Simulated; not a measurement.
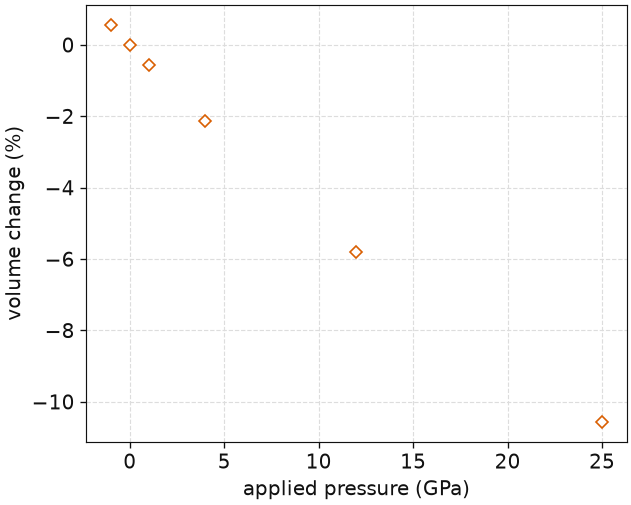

The plot gives the computed volume change against applied pressure for InGa₃N₄, space group P3m1 (No. 156).

The given structure:
```
CELL_PARAMETERS angstrom
3.26690 0.00000 0.00000
-1.63340 2.82920 0.00000
0.00000 0.00000 10.71880
ATOMIC_POSITIONS crystal
In 0.00000 0.00000 0.99820
Ga 0.66667 0.33333 0.25950
Ga 0.66667 0.33333 0.73770
Ga 0.00000 0.00000 0.49850
N 0.66667 0.33333 0.08010
N 0.66667 0.33333 0.55600
N 0.00000 0.00000 0.31680
N 0.00000 0.00000 0.79510
```

Method: volume, enthalpy and cell of a crystal along a series of hydrostatic pressures at zero temperature, keeping its symmetry; changes are against the given cell; the k mesh follows the cell and the gap; plane waves with PAW datasets, Γ-centred k mesh. Level: r2SCAN, no spin polarisation.

wave cutoff 500 eV; occupations Gaussian; k mesh at zero pressure 12×12×4; smearing width at zero pressure 0.02 eV.

From this curve and the settings, what does the calculation give for the band gap, change of a and change of c at the same points?

The band gap stays open and runs from 1.050 eV at applied pressure −1 GPa to 1.434 eV at 25 GPa. The change of a falls from 0.20 % at applied pressure −1 GPa to −3.88 % at 25 GPa. The change of c falls from 0.17 % at applied pressure −1 GPa to −3.20 % at 25 GPa.

| applied pressure (GPa) | band gap (eV) | change of a (%) | change of c (%) |
| --- | --- | --- | --- |
| −1 | 1.050 | 0.20 | 0.17 |
| 0 | 1.071 | 0.00 | 0.00 |
| 1 | 1.092 | −0.20 | −0.17 |
| 4 | 1.149 | −0.75 | −0.66 |
| 12 | 1.276 | −2.09 | −1.75 |
| 25 | 1.434 | −3.88 | −3.20 |

Cost: 6 timed runs behind this (inputs of 8 atoms) needed 91 s to 2.7 min of wall time each (median 2.1 min), on 2 threads of AMD EPYC 7R43 (Zen 3). Among them: r2SCAN cell relaxation, 2.7 min. Launch command: `dft run input.yaml --threads 2 --pin off --max-ram 5120MiB --backend cpu --events-out ev --progress --plain --runs-dir out`. The hosts were shared with other jobs. The program was a development build.
